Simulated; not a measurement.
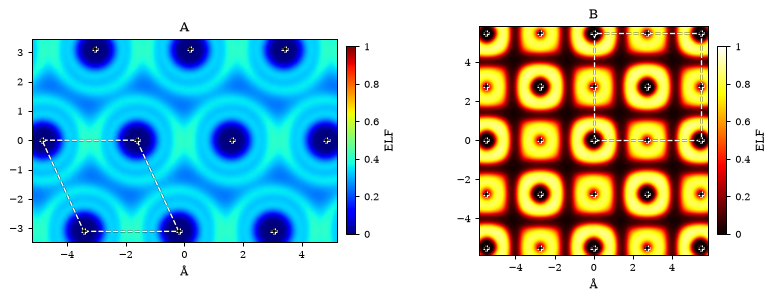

The ELF of 2 systems, each on a plane through atoms (crosses mark nuclei in the plane).

These are results of an electronic-structure code, Kohn-Sham DFT of a periodic cell, HSE06, built-in PAW, not measurements.

System 1: Sn, the (010) plane of the conventional cell. Space group P-1; a cell that goes back to a database of computed crystals (as listed there, or changed since), not necessarily the ambient phase; computed pressure about −3 GPa in this cell.

```
CELL_PARAMETERS angstrom
1.66644 -1.70779 -2.18280
1.82115 1.73431 2.27689
-1.69371 -1.88544 2.29756
ATOMIC_POSITIONS crystal
Sn 0.00000 0.00000 0.00000
```

System 2: BaO, the (010) plane of the conventional cell. Space group Fm-3m.

```yaml
crystal:
  lattice:
    - [5.50000, 0.00000, 0.00000]
    - [0.00000, 5.50000, 0.00000]
    - [0.00000, 0.00000, 5.50000]
  atoms:
    - { symbol: Ba, position: [0.00000, 0.00000, 0.00000] }
    - { symbol: Ba, position: [0.50000, 0.50000, 0.00000] }
    - { symbol: Ba, position: [0.50000, 0.00000, 0.50000] }
    - { symbol: Ba, position: [0.00000, 0.50000, 0.50000] }
    - { symbol: O, position: [0.50000, 0.00000, 0.00000] }
    - { symbol: O, position: [0.00000, 0.50000, 0.00000] }
    - { symbol: O, position: [0.00000, 0.00000, 0.50000] }
    - { symbol: O, position: [0.50000, 0.50000, 0.50000] }
```

Question: Which map belongs to which system?

Answer: Panel A is system 1, Sn: the plane holds Sn. Sn–Sn (3.23 Å): the ELF is about 0.40 at the midpoint. Panel B is system 2, BaO: the plane holds Ba and O. Ba–O (2.75 Å): the ELF is about 0.15 at the midpoint: a closed-shell, largely ionic contact.

Of two timed runs behind this (HSE06 band structure), the shorter took 86 s of wall time and the longer 97 s, on 2 threads of Arm Neoverse V1. Launch command: `dft run input.yaml --threads 2 --pin off --max-ram 5632MiB --backend cpu --events-out ev --progress --plain --runs-dir out`. The hosts were shared, so the times are rough. The program was a development build.
